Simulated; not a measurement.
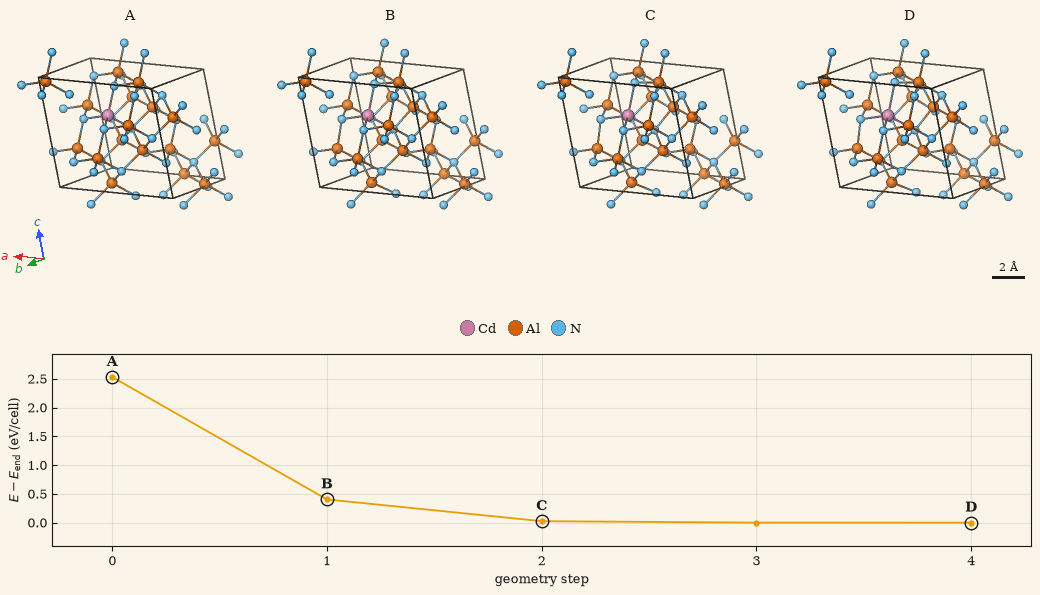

Frames of a relaxation of a defect cell of composition Al17CdN18, marked on the history of the run. The picture is a ball-and-stick view of the cell of the calculation (origin shifted), seen from a free direction.

The calculation used DFT PBEsol, scalar-relativistic, plane waves, PAW. (plane-wave cutoff 420 eV; k-point mesh 2 × 2 × 2; occupations gaussian; smearing width 0.02 eV; mesh shifted by (0.5, 0.5, 0.5); collinear spin; atoms relaxed in a fixed cell; force threshold 0.03 eV/Å; at most 40 steps)

> Describe the path.

The largest move is that of an N atom, 0.27 Å along [−1 −1 −1]. By element the largest moves are N 0.27 Å, Al 0.05 Å, Cd 0.01 Å. The lattice vectors keep their values. Near-neighbour distances that change, for instance: Cd–N 1.904 → 2.165 Å, Cd–N 1.892 → 2.131 Å, Al–N 1.892 → 1.845 Å, Al–N 1.904 → 1.862 Å. Among the angles between lasting bonds that change: N–Al–N 108.1° → 100.7°, Cd–N–Al 110.8° → 103.8°, Cd–N–Al 108.1° → 101.1°. After 4 geometry steps the energy has fallen by 2.530 eV per cell of the calculation. Largest force component: 5.9 eV/Å at the start, 0.02 eV/Å at the end. Cost: 53 s on 8 threads of Arm Neoverse N1 (shared host), peak memory 1.2 GiB. From step 0 to 1: an N atom moves most (0.15 Å), energy −2.127 eV per cell of the calculation. From step 1 to 2: an N atom moves most (0.09 Å), energy −0.378 eV per cell of the calculation. From step 2 to 4: an N atom moves most (0.03 Å), energy −25.9 meV per cell of the calculation.

Limits of the set-up: the k-point mesh may be coarse for a cell with partly filled bands; the periodic images lie only 7.3 Å apart, so the values are limited by the cell's size.
